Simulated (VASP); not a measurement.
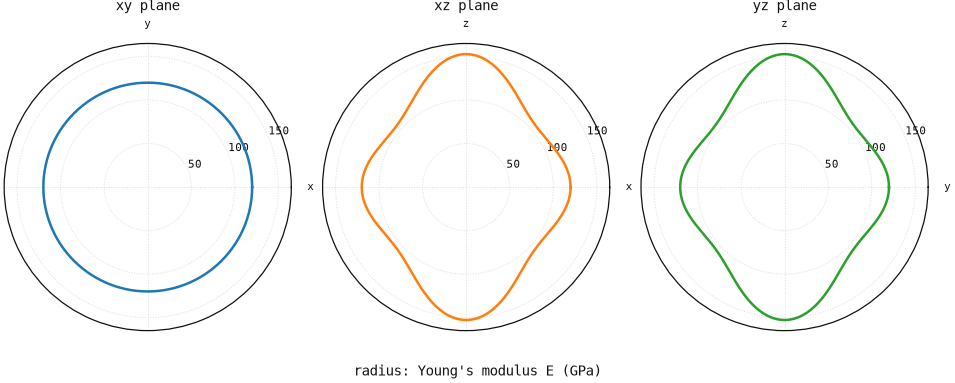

The picture above shows the Young's modulus as a function of direction in the xy, xz and yz planes.

Calculation (VASP 6.6.1): plane-wave DFT, no spin polarisation; elastic constants in Voigt order on the axes of the given cell. Level: LDA.

For which of these solids was it computed?
A. GaSb, F-43m (No. 216), 27.8 Å³/atom
B. NaI, Fm-3m (No. 225), 30.7 Å³/atom
C. ZnO, P6_3mc (No. 186), 11.4 Å³/atom

C, ZnO: E along x, y, z: 120, 120, 153 GPa. The others give: GaSb, E along x, y, z: 59.5, 59.5, 59.5 GPa; NaI, E along x, y, z: 41.6, 41.6, 41.6 GPa.

Cost: 3 timed runs behind this (LDA elastic-constant; inputs of 2 to 4 atoms) took 2 to 11 min of wall time each, on one MPI rank of various AMD EPYC and Intel Xeon processors. The hosts were shared with other jobs.
